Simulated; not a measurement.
Input of the run:

```
crystal:
  lattice:
    - [6.8753196777, 0.0, 0.0]
    - [-3.4376598389, 5.9542015001, 0.0]
    - [0.0, 0.0, 24.8239312669]
  atoms:
    - { symbol: Mo, position: [0.9166666667, 0.3333333333, 0.3021278104] }
    - { symbol: Mo, position: [0.4166666667, 0.0833333333, 0.3021278104] }
    - { symbol: Mo, position: [0.6666666667, 0.5833333333, 0.3021278104] }
    - { symbol: Si, position: [0.3333333333, 0.6666666667, 0.3303952661] }
    - { symbol: Mo, position: [0.25, 0.25, 0.3586627217] }
    - { symbol: Mo, position: [0.75, 0.0, 0.3586627217] }
    - { symbol: Mo, position: [0.0, 0.75, 0.3586627217] }
    - { symbol: Si, position: [0.6666666667, 0.3333333333, 0.3869301774] }
    - { symbol: Mo, position: [0.5833333333, 0.6666666667, 0.415197633] }
    - { symbol: Mo, position: [0.0833333333, 0.4166666667, 0.415197633] }
    - { symbol: Mo, position: [0.3333333333, 0.9166666667, 0.415197633] }
    - { symbol: Si, position: [0.0, 0.0, 0.4434650887] }
    - { symbol: Mo, position: [0.9166666667, 0.5833333333, 0.4717325443] }
    - { symbol: Mo, position: [0.4166666667, 0.3333333333, 0.4717325443] }
    - { symbol: Mo, position: [0.6666666667, 0.0833333333, 0.4717325443] }
    - { symbol: Si, position: [0.3333333333, 0.6666666667, 0.5] }
    - { symbol: Mo, position: [0.25, 0.0, 0.5282674557] }
    - { symbol: Mo, position: [0.75, 0.75, 0.5282674557] }
    - { symbol: Mo, position: [0.0, 0.25, 0.5282674557] }
    - { symbol: Si, position: [0.6666666667, 0.3333333333, 0.5565349113] }
    - { symbol: Mo, position: [0.5833333333, 0.9166666667, 0.584802367] }
    - { symbol: Mo, position: [0.0833333333, 0.6666666667, 0.584802367] }
    - { symbol: Mo, position: [0.3333333333, 0.4166666667, 0.584802367] }
    - { symbol: Si, position: [0.0, 0.0, 0.6130698226] }
    - { symbol: Mo, position: [0.9166666667, 0.3333333333, 0.6413372783] }
    - { symbol: Mo, position: [0.4166666667, 0.0833333333, 0.6413372783] }
    - { symbol: Mo, position: [0.6666666667, 0.5833333333, 0.6413372783] }
    - { symbol: Si, position: [0.3333333333, 0.6666666667, 0.6696047339] }
    - { symbol: Mo, position: [0.25, 0.25, 0.6978721896] }
    - { symbol: Mo, position: [0.75, 0.0, 0.6978721896] }
    - { symbol: Mo, position: [0.0, 0.75, 0.6978721896] }
basis:
  ecutwfc: 420
kpoints:
  mp_grid: { grid: [6, 6, 1] }
hamiltonian:
  xc: pbesol
scf:
  occupations: { method: gaussian, width: 0.1 }
output:
  forces: true
  stress: true
  eigenvalues: true
efield:
  axis: 3
  dipole_correction: true
  ramp_width: 0.04
```

Run as:
```bash
dft run input.yaml --threads 4 --pin off --max-ram 10240MiB --backend cpu --events-out ev --progress --plain --runs-dir out
```

What does the potential across the slab give for the work function?

The work function is 4.01 eV, the same on both faces. The two vacuum levels agree, so the slab has no net dipole along its normal. The outermost atoms are 9.8 Å apart, which leaves 15.0 Å of vacuum in a cell 24.8 Å high.

The atoms aren't at rest in this cell (largest force 1.9 eV/Å), so the relaxed material can differ.

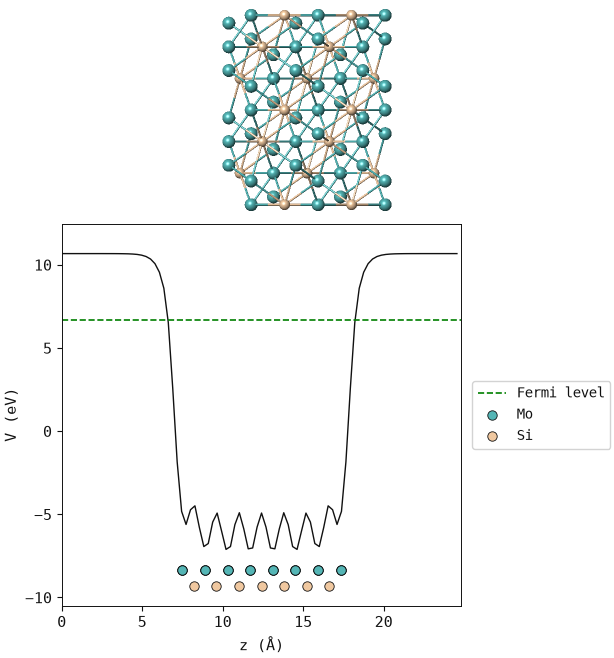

Plane-averaged electrostatic potential energy of an electron across the slab; circles at the bottom mark the heights of the atoms. The structure is drawn too.

The PBEsol single point behind this (31 atoms in its input) took 94 s on 4 threads of Arm Neoverse V1, with a peak memory of 4.2 GiB. The host was shared, so the time is rough. The program was a development build.
